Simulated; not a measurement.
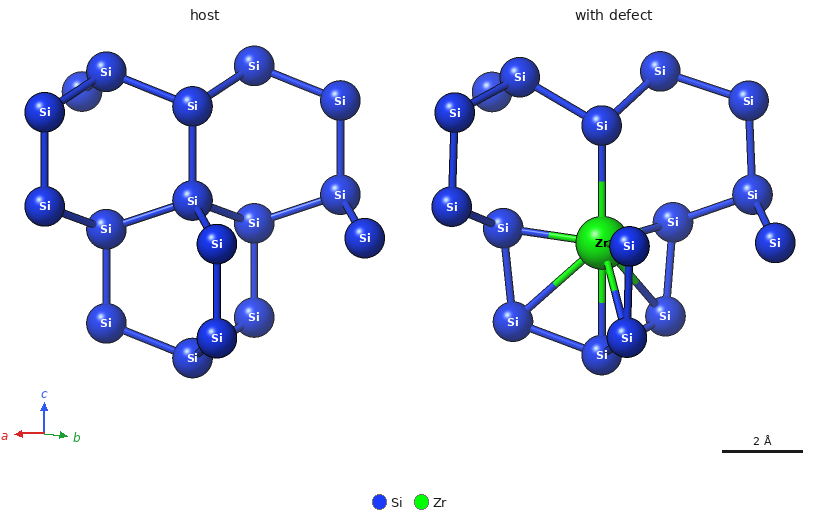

Left: perfect Si. Right: the same region with one point defect, after relaxing the atoms in a supercell of 36 sites. A ball-and-stick model of the atoms within 5.4 Å of one point, in a slice 5.0 Å thick across the line of sight, seen from a free direction.

Method: DFT PBE, scalar-relativistic, plane waves, PAW. Set-up: plane-wave cutoff 420 eV; k-point mesh 2 × 2 × 2; occupations gaussian; smearing width 0.02 eV; mesh shifted by (0.5, 0.5, 0.5); collinear spin. The cell is small and the k-mesh coarse, so the numbers are rough. A uniform background neutralises the charged cell. The axes drawn are those of the host's conventional cell.

**Which defect is it?**

A silicon atom is replaced by zirconium.

The charge state of the cell is +1.

**What does the relaxation do around it?**

In the host the Si atom has 4 Si at 2.36 to 2.38 Å; the Zr atom ends with 5 Si at 2.58 to 2.97 Å. Of the host's atoms, a silicon atom moves furthest from its site, by 0.49 Å. The Zr atom itself moves about 1.07 Å from where it was put, the exact value depending on how a shift of the host is counted.

Wall time of the runs with 36 atoms in the input, where recorded: PBE single point, 6.1 s on 4 threads of AMD EPYC 7R43 (Zen 3); PBE relaxation, 8.3 min on 4 threads of Arm Neoverse V1. The times give a sense of scale, and aren't a controlled comparison. The machines were shared, and the program was a development build.
